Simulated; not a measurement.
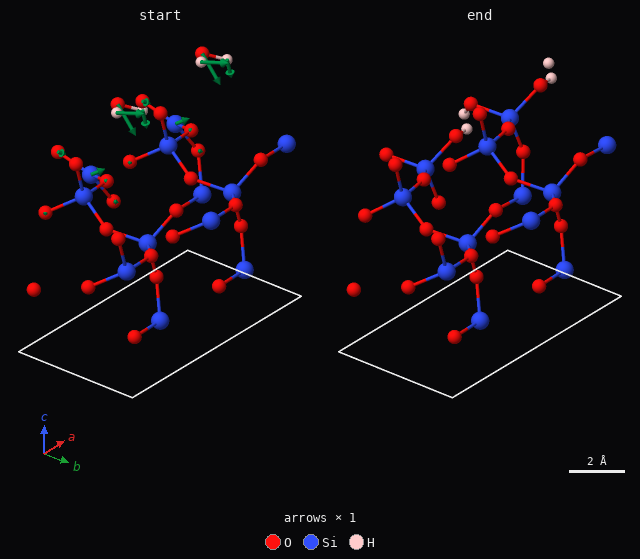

The structure of a slab of composition Si6H2O13 (cut from the P3_221 phase) before (left) and after (right) a constrained relaxation, at one scale. The green arrows give the displacements, at their true length.

A ball-and-stick model of the 2 × 1 repeat of the cell, outlined in the plane, without the vacuum (origin shifted), seen from a free direction.

Case: 1 H2O a cell, tilted, over a bridge O-Si site. The slab is the (1 0 0) face of SiO2 with H2O on it. 9 atoms are held fixed.

These are results of DFT PBE+D3(BJ), scalar-relativistic, plane waves, PAW, not measurements.

The input:
```yaml
crystal:
  lattice:
    - [4.9152816296, 0.0, 0.0]
    - [0.0, 5.4220874143, 0.0]
    - [0.0, 0.0, 26.663651909]
  atoms:
    - { symbol: O, position: [0.7268435887, 0.779771652, 0.3000339198] }
    - { symbol: O, position: [0.931090104, 0.220228348, 0.321772081] }
    - { symbol: Si, position: [0.2330595199, 0.3333333333, 0.3307075852] }
    - { symbol: Si, position: [0.7330595199, 0.0, 0.3415255388] }
    - { symbol: O, position: [0.431090104, 0.1131049854, 0.350461043] }
    - { symbol: O, position: [0.2268435887, 0.5535616813, 0.3721992042] }
    - { symbol: O, position: [0.8420663073, 0.8868950146, 0.3942016519] }
    - { symbol: Si, position: [0.0338809602, 0.6666666667, 0.415939813] }
    - { symbol: O, position: [0.8420663073, 0.4464383187, 0.4376779742] }
    - { symbol: O, position: [0.2297436826, 0.7728703875, 0.4599889808] }
    - { symbol: O, position: [0.433986764, 0.2133528135, 0.4801092356] }
    - { symbol: Si, position: [0.7357008884, 0.3264992191, 0.4898620705] }
    - { symbol: Si, position: [0.236408118, -0.0036165836, 0.5011995474] }
    - { symbol: O, position: [0.9351925406, 0.1092187522, 0.50917358] }
    - { symbol: O, position: [0.7115868539, 0.545843048, 0.5320109982] }
    - { symbol: O, position: [0.3462162775, 0.8785310264, 0.553618796] }
    - { symbol: Si, position: [0.4484226511, 0.6031593992, 0.5676479444] }
    - { symbol: O, position: [0.3070007285, 0.4178739687, 0.6016898632] }
    - { symbol: O, position: [0.7785692764, 0.5930668771, 0.6522005736] }
    - { symbol: H, position: [0.8777116898, 0.510516684, 0.6245674496] }
    - { symbol: H, position: [0.8376768646, 0.7674289548, 0.6503703667] }
basis:
  ecutwfc: 420
kpoints:
  mp_grid: { grid: [3, 3, 1] }
hamiltonian:
  xc: pbe
  dispersion: d3bj
scf:
  occupations: { method: gaussian, width: 0.05 }
output:
  forces: true
  eigenvalues: true
  write_density: true
  write_potential: true
  elf: true
  volumetric_format: npy
relax:
  adjacent_minimum: "off"
  f_tol: 0.04
  max_steps: 100
  constraints: [{ sites: [0, 1, 2, 3, 4, 5, 6, 7, 8] }]
efield:
  axis: 3
  dipole_correction: true
  ramp_width: 0.04
```

Run as
```bash
dft run input.yaml --threads 2 --pin off --max-ram 5120MiB --backend cpu --events-out ev --progress --plain --runs-dir out
```

Question: What changed between the two?

Answer: After 15 accepted moves (16 points after the start) the energy has fallen by 2.992 eV per cell of the calculation. The largest force component left free by the constraints goes from 1.3 to 0.019 eV/Å. The line search rejected the trial step at point 15 of the run, counted from 0. O19 moves most: 1.35 Å at 42° to the normal (−c side). Largest moves by element: O 1.35 Å, H 1.34 Å, Si 0.58 Å. The cell doesn't change. Among the contacts that change: O18–H20 2.253 → 0.980 Å, Si17–O19 2.778 → 1.653 Å, O19–H20 0.990 → 2.027 Å, Si17–O18 1.522 → 1.633 Å. New near contacts form: O18–H20 (2.25 → 0.98 Å), Si17–O19 (2.78 → 1.65 Å). Near contacts open: O19–H20 (0.99 → 2.03 Å). Among the angles between lasting bonds that change: Si12–O15–Si17 126.4° → 150.8°, O16–Si17–O18 127.2° → 108.2°, O15–Si17–O18 125.6° → 112.5°.

Limits of the set-up: the periodic images lie only 4.9 Å apart, so the values are limited by the cell's size.

Cost: the PBE+D3(BJ) relaxation behind this (21 atoms in its input) took 5 min (wall time) on 2 threads of Arm Neoverse V2, with a peak memory of 0.96 GiB. The host was shared, and the program was a development build.
